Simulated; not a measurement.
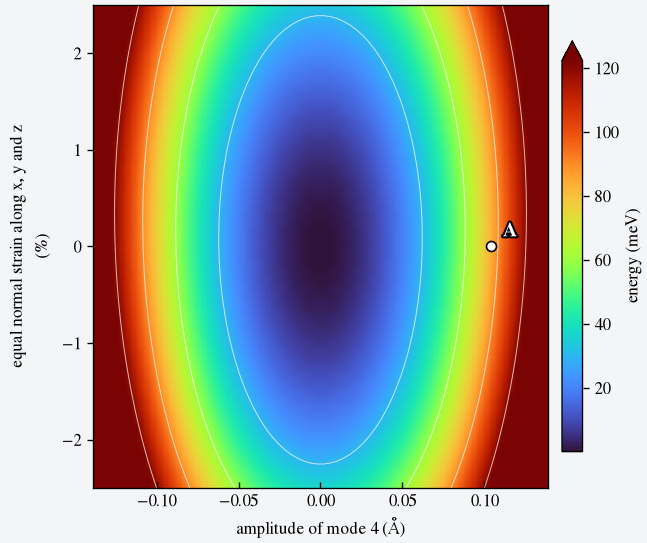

Be (P6_3/mmc, No. 194; 2 atoms in the cell). 
- The energy is mapped over a normal mode and a strain (zone-centre modes of the 2-atom cell of this scan) (x along [1 0 0], y along [1 2 0], z along [0 0 1] of the conventional cell).
- First axis: amplitude of mode 4 (485 cm⁻¹), largest displacement in the unstrained cell. Second axis: equal normal strain along x, y and z.
- Nothing is relaxed (the pattern is fixed in fractional coordinates).
- The grid has 9 × 7 points; 35 points were computed and 28 follow by symmetry.
- Points are written as (first, second).
- Energies are in meV per cell, from the lowest grid point.
- Level of theory: DFT PBE+D3(BJ), scalar-relativistic, plane waves, PAW. Settings: cutoff 520 eV, k-mesh 24×24×12 in the order of the run's cell vectors, gaussian smearing 0.15 eV, no spin polarisation.

In the figure: a smooth colour map with a few white contour lines, one colour for all values above the top of the scale, the point A. Between grid points the surface is interpolated.

### Is A at rest? If not, where is it pushed?

A, at (0.104 Å, 0.00 %), is not a stationary point. The computed force is 1600 meV for each Å towards smaller values of the first coordinate and 2.6 meV for each 1 % towards larger values of the second coordinate.

Time and hardware: the run behind this (2 atoms in its input) needed 8.1 min of wall time on one thread of Arm Neoverse V1. Command: `dft run input.yaml --threads 1 --pin off --max-ram 2048MiB --backend cpu --events-out ev --progress --plain --runs-dir out`. The host was shared with other jobs. The program was a development build.
